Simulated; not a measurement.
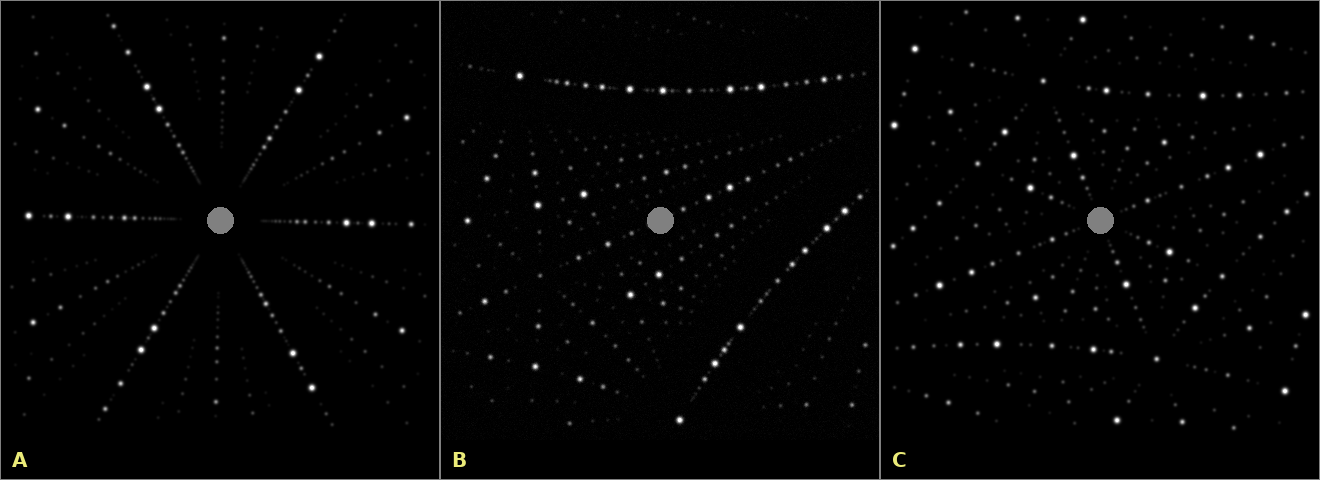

Simulated back-reflection Laue patterns (white X-rays, 0.45 to 2.2 Å, flat plate covering ±45° about the beam, kinematic intensities, seen from the source). Crystal: ZrS2, space group P-3m1 (No. 164), a = 3.63 Å, c = 5.87 Å (hexagonal axes). Structure: the geometry relaxed with DFT, PAW plane waves, pbesol.

> The directions [001], [100], [101] point towards the source, in some order. Which is which?

A: [001], symmetry 3m (a threefold axis with three mirror lines). B: [101], symmetry 1 (no symmetry). C: [100], symmetry 2 (a twofold rotation only). The Laue class is -3m.

Timing: the run behind this (3 atoms in its input) took 21 s of wall time on 2 threads of Arm Neoverse V1, with a peak memory of 0.38 GiB. The host was shared, so the time is rough. The program was a development build.
